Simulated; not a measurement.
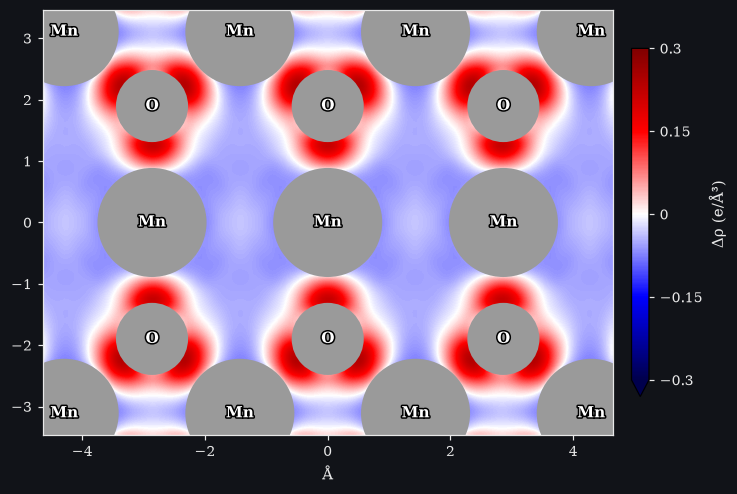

*MnO₂. Bonding charge density, ρ(crystal) − Σ ρ(neutral atoms): a map on the (11̄0) plane of the conventional cell, with grey discs over the atomic cores. Cores are masked to 0.9 Å (Mn) and 0.6 Å (O).*

Space group Pnnm; the calculation finds a residual pressure of about 11 GPa at this fixed cell; spin-polarised. Net moment 6.0 μB in the 6-atom cell of the calculation; not all magnetic orders were tried. Effective Hubbard U: 3.9 eV on Mn d. Another magnetic order may lie lower. The cell comes from a database of computed structures, not from a measurement.

Method: DFT PBE+U, scalar-relativistic, plane waves, PAW.

In a PAW calculation such maps are meaningful between the atoms, not at the nuclei.

Question: Where does charge go when the atoms form this crystal?

Answer: Mn–O (1.88 Å): Δρ is +0.1 e/Å³ at the midpoint (close to a masked core, so read it with care). Mn–Mn (2.86 Å): Δρ is −0.03 e/Å³ at the midpoint. Over the whole cell, outside the masked cores, the largest gain lies at the edge of the masked core of O, and the largest loss lies at the edge of the masked core of Mn. The rearranged charge, half the integral of |Δρ|, is about 0.25 e an atom. Bader charges: Mn +1.99 and O −0.99 e.

Caution: this solution isn't shown to be the electronic ground state.

Run time: 80 s on 2 threads of Arm Neoverse N1, on a shared host, peak memory 0.68 GiB.
